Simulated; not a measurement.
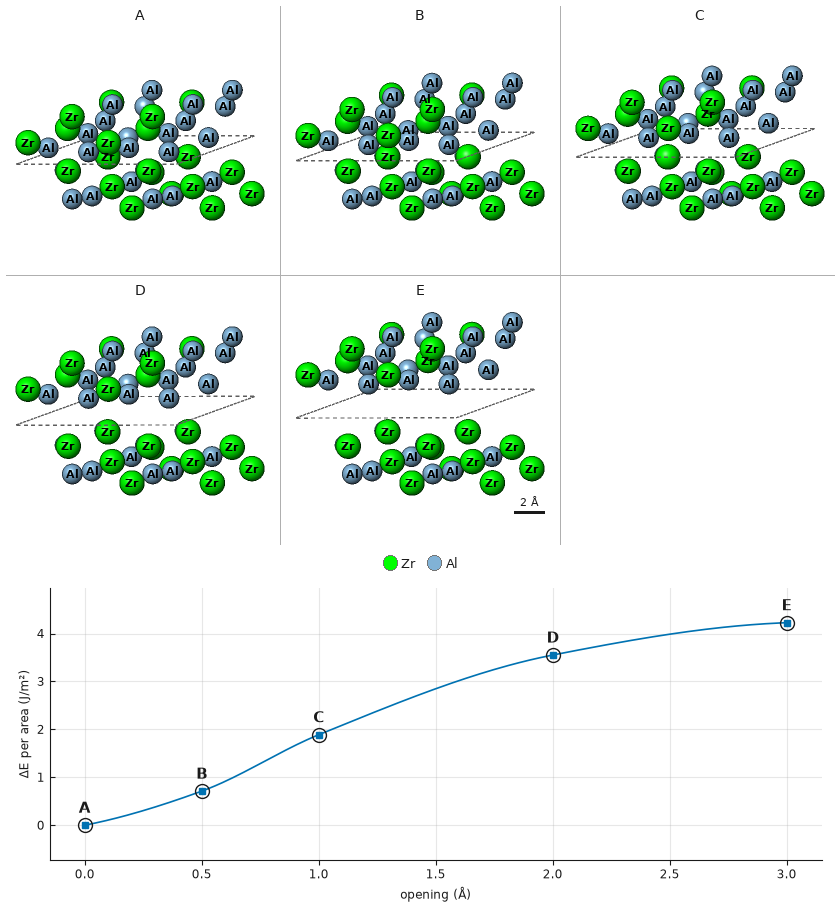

Solid Zr₂Al₃ (Fdd2): the crystal is pulled apart rigidly along the normal of the (0 −1 0) plane of the conventional cell, at a cut between a plane of Zr below and one of Al above, 0.85 Å apart. One cut stands in each cell, which starts 13.8 Å high; nothing is relaxed, and the dashed outline marks the cut. The lettered frames are marked on the plot. Style: spheres-only. Shown: the layers on both sides of the cut, from the side, nearly along the cut plane.

The calculation used DFT PBEsol, scalar-relativistic, plane waves, PAW. Set-up: plane-wave cutoff 420 eV; k-point mesh 8 × 8 × 3; occupations gaussian; smearing width 0.15 eV; no spin polarisation. Energies (free energies at the smearing named) are counted from the relaxed crystal.

Question: What does the scan show?

Answer: At the widest opening, 3.00 Å, the energy has risen by 4.226 J/m², and it is still rising, so the work of separation is somewhat larger. The steepest rise lies between 0.50 Å and 1.00 Å, with a mean traction of about 24 GPa.

Timing: 5 of the runs behind this (PBEsol single point; inputs of 20 atoms) needed 41 s to 2.3 min of wall time each (median 1.7 min), on 2 threads of Intel Xeon at 2.8 GHz (Skylake/Cascade Lake). The hosts were shared, so the times are rough. The program was a development build.
